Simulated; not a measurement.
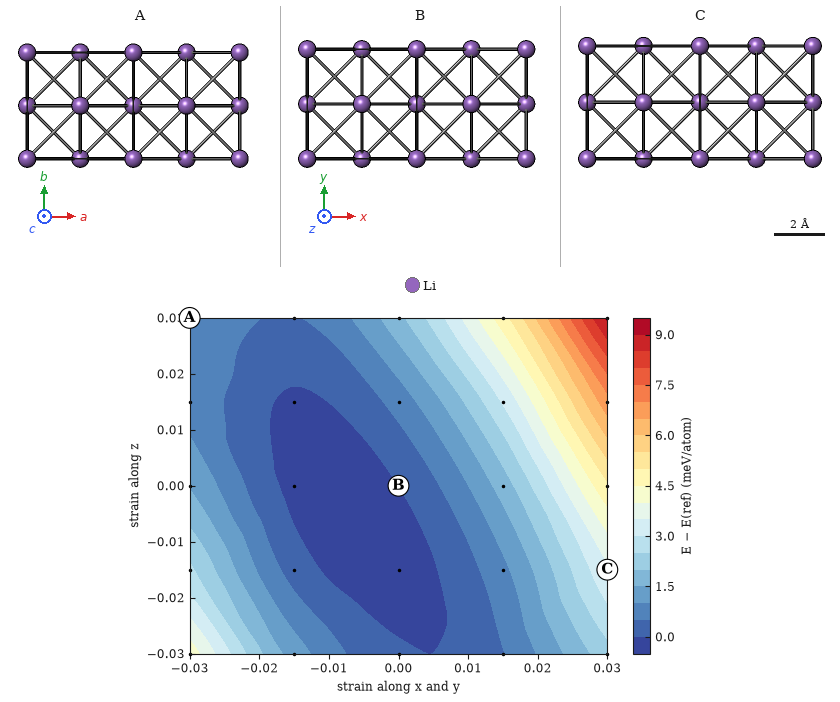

Energy scan for solid Li (Fm-3m), in which the cell is strained equally along x and y and separately along z, with the atoms kept at their fractional coordinates. x, y and z are the Cartesian axes of the input. The map is interpolated between the computed points (dots). The lettered frames are marked on it. A ball-and-stick model of the conventional cell (4 times the calculation's cell), repeated 2 × 1 × 1 with one cell outlined, seen along the c axis. Lengths and directions refer to the drawn axes.

These are results of DFT r2SCAN, scalar-relativistic, plane waves, PAW, not measurements. (plane-wave cutoff 500 eV; k-point mesh 18 × 18 × 18; occupations gaussian; smearing width 0.15 eV; no spin polarisation). Energies (free energies at the smearing named) are counted from the cell as listed in its source, which wasn't relaxed.

### Where is the lowest point of the map, and what else does it tell?

In pairs of (strain along x and y; strain along z): the lowest computed point lies at (0.000, −0.015) (−0.2 meV/atom), the highest at (0.030, 0.030) (9.1 meV/atom). The valley is tilted: raising the in-plane strain is made harder by raising the strain along z. Over the ranges scanned the energy rises more along the first axis, the in-plane strain. The pressure runs from −1.2 GPa at (0.030, 0.030) to 1.1 GPa at (−0.030, −0.030). The frames lie at A (−0.030, 0.030): 0.8 meV/atom, B (0.000, 0.000): 0.0 meV/atom, C (0.030, −0.015): 3.4 meV/atom.

The computed points:

Rows: strain along x and y; columns: strain along z; values in meV/atom.

```tsv
	−0.030	−0.015	0.000	0.015	0.030
−0.030	4.3	2.6	1.5	0.9	0.8
−0.015	1.3	0.3	−0.1	−0.1	0.5
0.000	0.1	−0.2	0.0	0.7	1.9
0.015	0.5	0.9	1.7	3.0	4.8
0.030	2.3	3.4	4.9	6.8	9.1
```

Cost: 25 of the runs behind this (r2SCAN single point) needed 3.3 to 11 s of wall time each (median 8 s), on one thread of Arm Neoverse V1. Launch command: `dft run input.yaml --threads 1 --pin off --max-ram 2560MiB --backend cpu --events-out ev --progress --plain --runs-dir out`. The hosts were shared, and the program was a development build.
